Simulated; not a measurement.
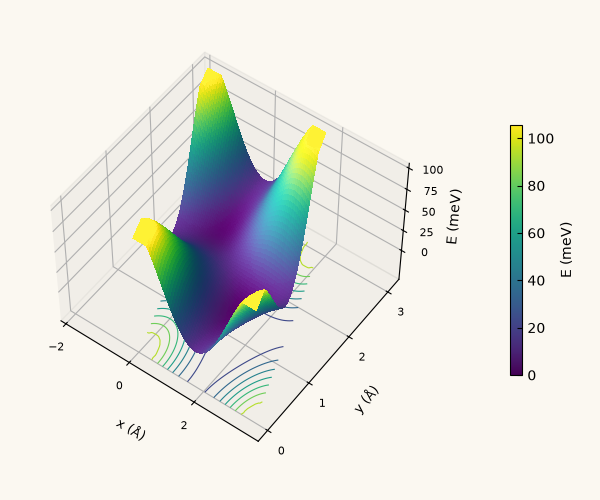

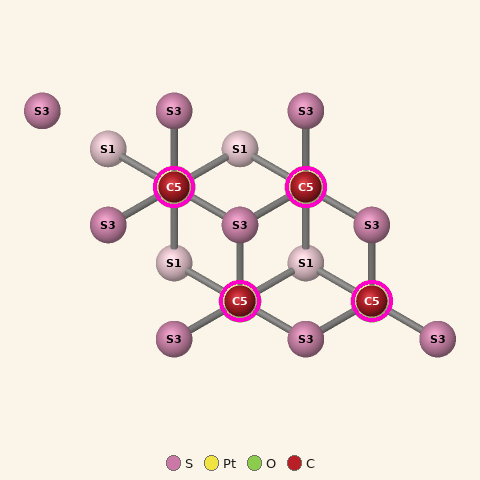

Energy landscape of CO on a two-dimensional sheet of PtS₂ (1T type) (3 atoms of substrate and one adsorbate in a 1 × 1 cell). 
- CO (O end down) is moved over the surface cell at a fixed height above a rigid substrate; the origin of the map has the adsorbate above S3; the height is held at 2.90 Å.
- Places are given modulo a cell vector. The map is drawn in real space over the plane of the surface.
- Grid: 6 × 6 points; 10 points were computed and 26 follow by symmetry.
- Energies are in meV, from the lowest grid point.
- With one adsorbate in each 1 × 1 cell, its nearest image is 3.5 Å away, so neighbouring adsorbates interact. At a fixed height the lowest place need not be the adsorption site.
- Theory: DFT PBE+D3(BJ), scalar-relativistic, plane waves, PAW. Settings: cutoff 420 eV, k-mesh 9×9×1, gaussian smearing 0.05 eV, no spin polarisation.

Drawn: a relief with its contours projected below, the highest walls cut off. Between grid points the surface is interpolated. The second picture is the structure at the lowest point; rings mark the moved atoms.

### Where are the wells?

The lowest grid point is at a threefold hollow over a second-layer Pt atom, (4/6, 2/6) of the cell vectors. There is a further well near a threefold hollow over a third-layer S atom, (2/6, 4/6) of the cell vectors (1.4 meV above the lowest at that grid point). The highest grid point, the top site over a surface S atom, (0/6, 0/6) of the cell vectors, lies 121 meV above the lowest. On the interpolated surface the easiest way out of the lowest well to the well at a threefold hollow over a third-layer S atom, (2/6, 4/6) of the cell vectors passes a barrier of about 9.9 meV.

Each point was launched as `dft run input.yaml --threads 1 --pin off --max-ram 3072MiB --backend cpu --events-out ev --progress --plain --runs-dir out`. Time for the 10 points that were run: 2.9 min on 1 thread of Arm Neoverse V2, with other jobs on the host.

PAW datasets: the set soft_1.
